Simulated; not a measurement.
System: ZrS$_{2}$.

```cif
data_structure
_symmetry_space_group_name_H-M 'P 1'
_symmetry_Int_Tables_number 1
_cell_length_a 3.6300
_cell_length_b 3.6300
_cell_length_c 5.8500
_cell_angle_alpha 90.000
_cell_angle_beta 90.000
_cell_angle_gamma 120.000
_cell_volume 66.76
loop_
_atom_site_label
_atom_site_type_symbol
_atom_site_fract_x
_atom_site_fract_y
_atom_site_fract_z
_atom_site_occupancy
Zr1 Zr 0.00000 0.00000 0.00000 1
S1 S 0.33333 0.66667 0.22356 1
S2 S 0.66667 0.33333 0.75080 1
```

Space group P3m1; changed on purpose from its base cell (atom 2 (S) moved by (+0.000, -0.150) A along x and z); not relaxed (largest force 1.6 eV/Å); computed pressure about 8 GPa in this cell.

Computed with DFT PBE, scalar-relativistic, plane waves, PAW.

> Predict the valence pseudo-density and electron localisation function between the atoms.

Zr–S (2.47 Å): the density is about 0.51 e/Å³ at the midpoint; the ELF peaks at about 0.85 in the valence shell of S, 0.8 Å from its nucleus, and is about 0.40 at the midpoint.
Zr–S (2.55 Å): ρ is about 0.44 e/Å³ halfway; the ELF peaks at about 0.85 in the valence shell of S, 0.8 Å from its nucleus, and is about 0.40 at the midpoint.

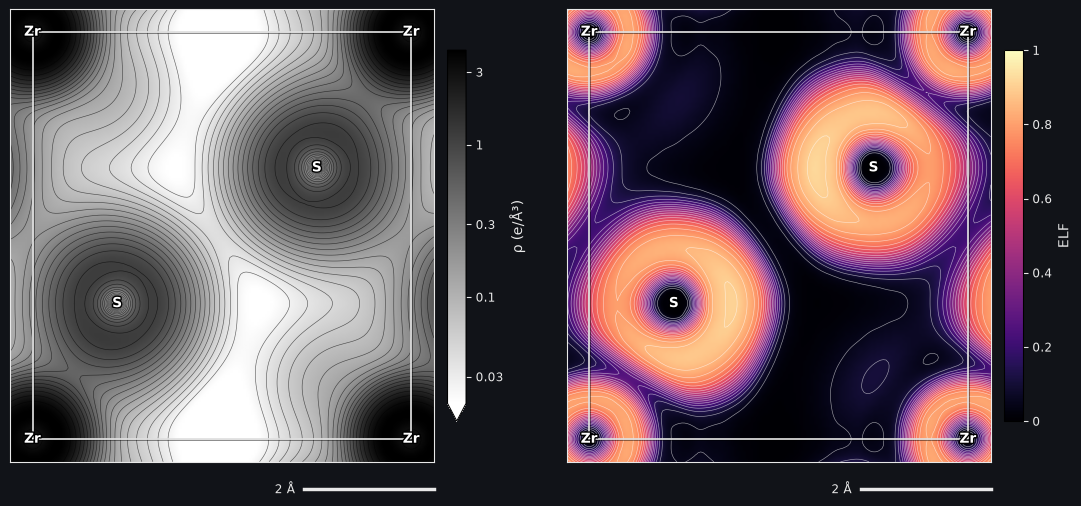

Computed valence pseudo-density and electron localisation function on the (110) plane of the conventional cell, in this order. 

The PBE single point behind this (3 atoms in its input) took 18 s of wall time on one thread of Intel Xeon Platinum 8259CL (Skylake/Cascade Lake), with a peak memory of 0.47 GiB. The command was `dft run input.yaml --threads 1 --pin off --max-ram 2560MiB --backend cpu --events-out ev --progress --plain --runs-dir out`. The host was shared, and the program was a development build.
